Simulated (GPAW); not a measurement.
The GPAW input:

```python
from ase import Atoms
from ase.dft.bandgap import bandgap
from ase.io import write
from ase.units import GPa
from gpaw import GPAW, PW

atoms = Atoms(['Mo', 'Mo', 'N', 'N', 'N', 'N'],
              cell=[[4.348053, 0.0, 0.0],
                    [0.0, 4.348053, 0.0],
                    [0.0, 0.0, 2.76746]],
              scaled_positions=[[0.0, 0.0, 0.0],
                                [0.5, 0.5, 0.0],
                                [0.611647, 0.888353, 0.5],
                                [0.388353, 0.111647, 0.5],
                                [0.111647, 0.611647, 0.5],
                                [0.888353, 0.388353, 0.5]],
              pbc=True)

calc = GPAW(mode=PW(800),
            xc='MGGA_X_R2SCAN+MGGA_C_R2SCAN',
            kpts={'size': (4, 4, 6), 'gamma': True},
            occupations={'name': 'fermi-dirac', 'width': 0.05},
            nbands=43,
            convergence={'density': 1e-05, 'energy': 1e-05},
            maxiter=150,
            txt='gpaw.txt')
atoms.calc = calc
energy = atoms.get_potential_energy()
forces = atoms.get_forces()
stress = atoms.get_stress()
calc.write('gs.gpw')
write('result.traj', atoms)
print(f'Energy: {energy:.6f} eV')
print('Forces (eV/A):')
print(forces.round(4))
print('Stress (GPa):', (stress / GPa).round(3))
print('Fermi level:', round(calc.get_fermi_level(), 4), 'eV')
print(f'Gap: {bandgap(calc)[0]:.4f} eV, direct: {bandgap(calc, direct=True)[0]:.4f} eV')

path = atoms.cell.bandpath('GXMGZRAZ,XR,MA', npoints=100, eps=1e-4)
bs_calc = calc.fixed_density(kpts=path, symmetry='off', nbands=60,
                             convergence={'bands': 'CBM+6.0', 'eigenstates': 1e-6}, txt='bands.txt')
bs = bs_calc.band_structure()
bs.write('bs.json')
print(f'Gap on the path: {bandgap(bs_calc)[0]:.4f} eV')
```

System: MoN2, space group P4/mbm (No. 127), 6 atoms in the cell.

GPAW; r2SCAN, GPAW PAW data sets (gpaw-data 1.2.1), no spin polarisation, no spin-orbit coupling, 4×4×6 k mesh, 800 eV cutoff, Fermi-Dirac smearing of 0.05 eV.

What does the calculation give for the electronic structure? The path is Γ–X–M–Γ–Z–R–A–Z|X–R|M–A.

A metal: 4 bands cross the Fermi level along this path. Bands cross the Fermi level on Γ–X, X–M, M–Γ, Γ–Z, Z–R, A–Z, X–R and M–A, and not on R–A. At A the nearest levels lie 1.50 eV below and 2.31 eV above the Fermi level.

The k mesh is coarse (spacing up to 0.38 Å⁻¹), so the values aren't converged. The PAW data sets were made with another functional. The cell is at −8 GPa in this functional. Most measured crystals of this composition in the Crystallography Open Database have another space group (No. 160). Bands are joined in order of energy, so crossings between the computed points show as kinks or gaps.

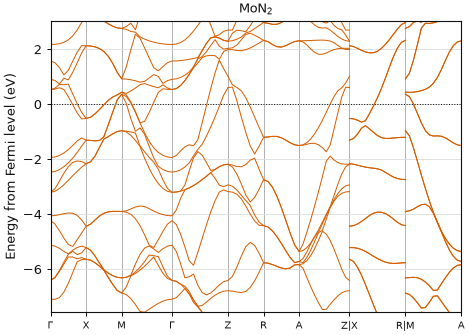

Band structure. Energies are counted from the Fermi level.

Cost: the r2SCAN band structure behind this (6 atoms in its input) needed 9.3 min of wall time on one thread of Arm Neoverse V1. The host was shared with other jobs, which can slow a run.
